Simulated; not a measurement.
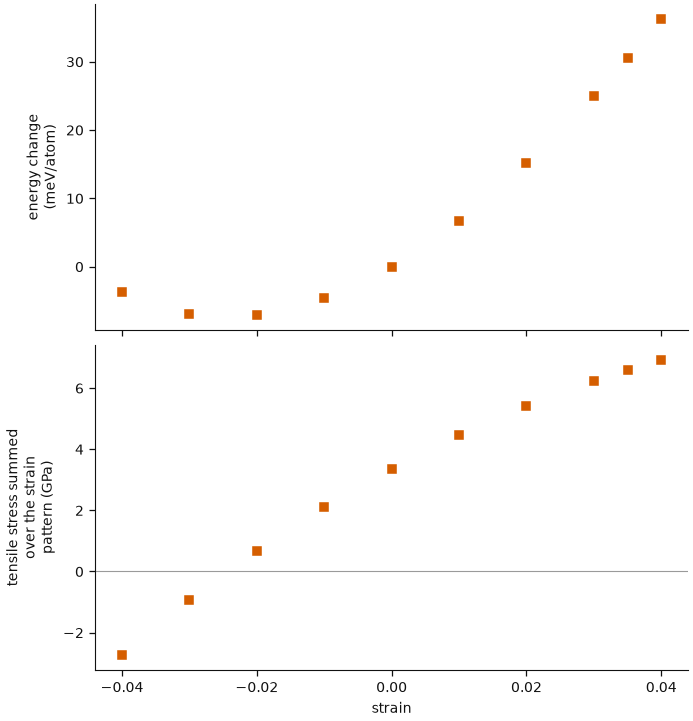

The picture above shows the energy change and tensile stress summed over the strain pattern against strain for SnSe, space group Fm-3m (No. 225).

The given structure:
```xyz
2
Lattice="0.0000 3.0100 3.0100 3.0100 0.0000 3.0100 3.0100 3.0100 0.0000" Properties=species:S:1:pos:R:3 pbc="T T T"
Sn    0.0000    0.0000    0.0000
Se    3.0100    3.0100    3.0100
```

Method: homogeneous strain of a crystal along one Voigt pattern with engineering shear, fractional coordinates fixed, by plane-wave density functional theory with PAW datasets, free energies less that of the undisturbed cell; scalar-relativistic. Level: LDA, no spin polarisation.

wave cutoff 420 eV; k mesh 8×8×8; occupations Gaussian; smearing width 0.05 eV; k shift (0, 0, 0) (mesh steps); start as given; strain pattern (0, 0, 1, 0, 0, 0) (xx yy zz yz xz xy with engineering shear).

Does the undistorted structure sit at the bottom of the curve?

No: the energy falls towards negative values, so the start isn't a stationary minimum along this path.

Where does the curve of the energy change have its lowest point?

The lowest computed point is at strain −0.020 (−7.07 meV/atom).

How does the tensile stress summed over the strain pattern vary with strain?

It rises from −2.745 GPa at strain −0.040 to 6.932 GPa at 0.040, and changes sign near −0.024.

Which elastic constant follows from the slope of the stress, and how large is it?

The slope of stress against strain at the start, which at zero pressure is the clamped-ion constant C33, is 117 GPa.

What does the calculation give for the second derivative of tensile stress?

−1580 GPa.

Keep in mind: reference crystal is not relaxed.

Run times: 10 of the runs behind this (LDA single point; inputs of 2 atoms) needed 1.6 to 3.4 s of wall time each (median 2.9 s), on one thread of Intel Xeon Platinum 8375C (Ice Lake). Launch command: `dft run input.yaml --threads 1 --pin off --max-ram 2560MiB --backend cpu --events-out ev --progress --plain --runs-dir out`. The hosts were shared with other jobs. The program was a development build.
